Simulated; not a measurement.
## Electronic structure of TiAl2 in real space

Input file:

```
crystal:
  lattice:
    - [1.9503339393, -6.0262766713, 0.0]
    - [1.9503339393, 6.0262766713, 0.0]
    - [0.0, 0.0, 3.9724249778]
  atoms:
    - { symbol: Ti, position: [0.6562199823, 0.3437800177, 0.0] }
    - { symbol: Ti, position: [0.3437800177, 0.6562199823, 0.0] }
    - { symbol: Al, position: [0.0, 0.0, 0.0] }
    - { symbol: Al, position: [0.8270962381, 0.1729037619, 0.5] }
    - { symbol: Al, position: [0.1729037619, 0.8270962381, 0.5] }
    - { symbol: Al, position: [0.5, 0.5, 0.5] }
basis:
  ecutwfc: 420
kpoints:
  mp_grid: { grid: [10, 10, 10] }
hamiltonian:
  xc: pbesol
scf:
  occupations: { method: fermi_dirac, width: 0.15 }
output:
  forces: true
  stress: true
  eigenvalues: true
  write_density: true
  write_potential: true
  elf: true
  volumetric_format: npy
relax:
  adjacent_minimum: "off"
  f_tol: 0.001
  max_steps: 60
  cell: { stress_tol: 0.01 }
```

Launched as:

```sh
dft run input.yaml --threads 2 --pin off --max-ram 6144MiB --backend cpu --events-out ev --progress --plain --runs-dir out
```

Below, planes, directions and counts refer to the conventional cell (a = 3.91 Å, b = 12.06 Å, c = 3.97 Å, α = 90.00°, β = 90.00°, γ = 90.00°).

Space group Cmmm; computed without spin polarisation.

The calculation used DFT PBEsol, scalar-relativistic, plane waves, PAW.

Core electrons are frozen (PAW), and the valence fields are smoothed inside the atomic spheres.

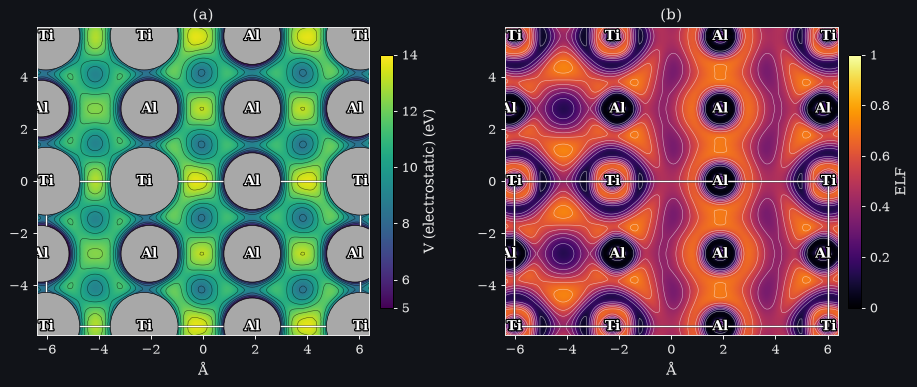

Figure 1. (a) electrostatic potential energy of an electron; (b) ELF on the (101) plane of the conventional cell. Grey discs cover the atomic cores in the potential map.

### Read the bonding off the picture.

The section cuts through Ti and Al sites. Al–Al (2.78 Å): the ELF peaks at about 0.70 between the atoms. Ti–Al (2.79 Å): the ELF is about 0.35 at the midpoint. The features right at Ti lie inside the PAW spheres, where the map follows smoothed inner orbitals and isn't to be read closely. Outside the cores the potential energy rises away from the atoms and is highest about 2.0 Å from the nearest atoms; its zero is arbitrary.

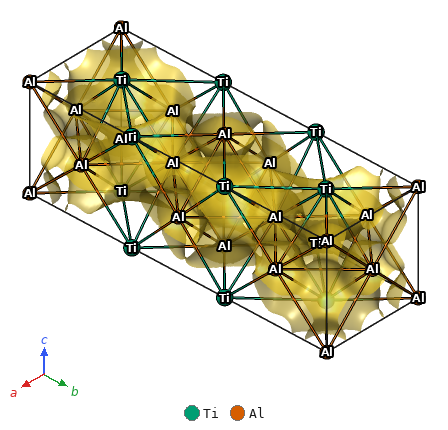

Figure 2. Isosurface of the ELF at 0.55 (yellow), seen at an oblique angle. Only the valence region is drawn (cores and ρ < 0.01 e/Å³ removed). Sticks mark near contacts.

### What do the ELF domains correspond to?

The ELF exceeds this value in one network that runs through the whole crystal, counted in one cell of 12 atoms. Any copies at cell faces, edges or corners count once. Along the contacts the grid gives the following. Al–Al (2.70 Å): the ELF peaks at about 0.70 between the atoms. Ti–Al (2.71 Å): the ELF is about 0.35 at the midpoint.

### Does the calculation give a band gap?

It has no gap at the Fermi level in this calculation.

Time and hardware: a run of the PBEsol cell relaxation behind this (6 atoms in its input) took 28 s of wall time on 2 threads of Intel Xeon 6975P-C (Granite Rapids), with a peak memory of 0.68 GiB. The host was shared, so the time is rough. The program was a development build.
